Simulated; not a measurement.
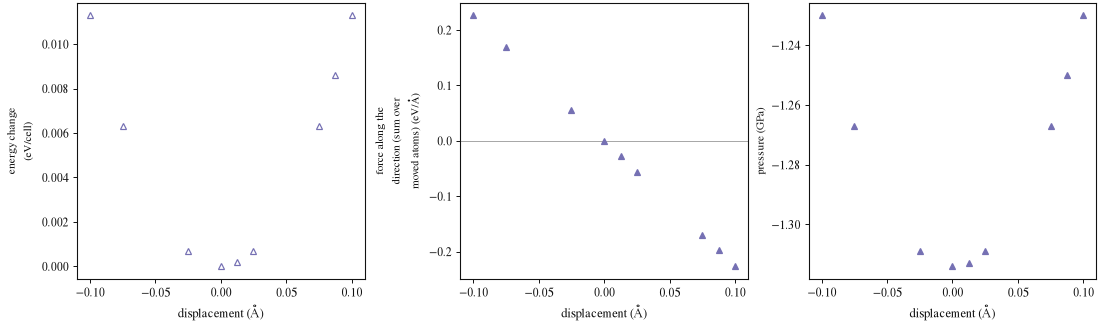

The plot gives the computed energy change, force along the direction (sum over moved atoms) and pressure against displacement for SrAl₂H₂, space group P-3m1 (No. 164).

Structure:
```xyz
5
Lattice="4.5253 0.0000 0.0000 -2.2626 3.9190 0.0000 0.0000 0.0000 4.7214" Properties=species:S:1:pos:R:3 pbc="T T T"
Sr    0.0000    0.0000    0.0000
Al    0.0000    2.6127    2.1667
Al    2.2626    1.3063    2.5547
H     0.0000    2.6127    0.4608
H     2.2626    1.3063    4.2606
```

Computed with an electronic-structure code: all atoms of one element of a crystal moved along a line, all else fixed, by plane-wave density functional theory with PAW datasets, free energies less that of the undisturbed cell, pressure positive in compression; scalar-relativistic. Level: PBEsol, no spin polarisation.

- wave cutoff: 420 eV
- k mesh: 12×12×10
- occupations: Gaussian
- smearing width: 0.15 eV
- k shift: (0, 0, 0) (mesh steps)
- start: as given
- moved element: Sr
- direction: (0, 0, 1) (Cartesian unit vector)

The points at displacement −0.075, −0.025, 0.05 and 0.1 follow from computed ones by symmetry.

The points at displacement −0.0500 Å, 0.0375 Å, 0.0500 Å and 0.0625 Å are left out of the plot. What values does the calculation give there?

| displacement (Å) | energy change (eV/cell) | force along the direction (sum over moved atoms) (eV/Å) | pressure (GPa) |
| --- | --- | --- | --- |
| −0.0500 | 0.0028 | 0.1128 | −1.293 |
| 0.0375 | 0.0016 | −0.0845 | −1.302 |
| 0.0500 | 0.0028 | −0.1128 | −1.293 |
| 0.0625 | 0.0044 | −0.1411 | −1.281 |

Keep in mind: reference crystal is not relaxed.

Timing: 9 of the runs behind this (PBEsol single point; inputs of 5 atoms) took 16 to 33 s of wall time each (median 23 s), on one thread of Arm Neoverse V1. Launch command: `dft run input.yaml --threads 1 --pin off --max-ram 2560MiB --backend cpu --events-out ev --progress --plain --runs-dir out`. The hosts were shared, and the program was a development build.
